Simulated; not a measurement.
System CdTe (space group F-43m, No. 216); source of the atomic positions: a calculation's input that goes back to an entry of the Crystallography Open Database (an earlier step may have relaxed or displaced it).

```cif
data_structure
_symmetry_space_group_name_H-M 'F-43m'
_symmetry_Int_Tables_number 216
_cell_length_a 6.5598
_cell_length_b 6.5598
_cell_length_c 6.5598
_cell_angle_alpha 90.000
_cell_angle_beta 90.000
_cell_angle_gamma 90.000
_cell_volume 282.27
loop_
_atom_site_label
_atom_site_type_symbol
_atom_site_symmetry_multiplicity
_atom_site_Wyckoff_symbol
_atom_site_fract_x
_atom_site_fract_y
_atom_site_fract_z
_atom_site_occupancy
Cd1 Cd 4 a 0.00000 0.00000 0.00000 1
Te1 Te 4 d 0.25000 0.25000 0.75000 1
```

Bonds are taken as Cd–Te below 3.2 Å. Simplification: prune 0- and 1-connected atoms, fold 2-connected ones into links.

What net does this leave?

The result is a uninodal 4-connected, three-periodic net: Cd and Te are 4-connected nodes. It is the dia net, known from diamond, zinc blende and cristobalite. It is a single net, without interpenetration.

```csv
node,links,point symbol,coordination sequence
Cd and Te,4,6⁶,4 12 24 42 64 92
```

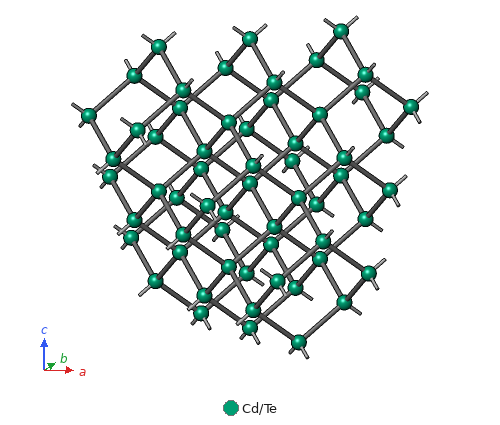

Nodes are coloured by topological kind. Edges to nodes outside the piece are drawn as stubs.

The HSE06 single point behind this (2 atoms in its input) took 14 s of wall time on 4 threads (processor not recorded). Launch command: `dft run input.yaml --threads 4 --pin off --max-ram 3686MiB --backend cpu --events-out ev --progress --plain --runs-dir out`. The program was a development build.
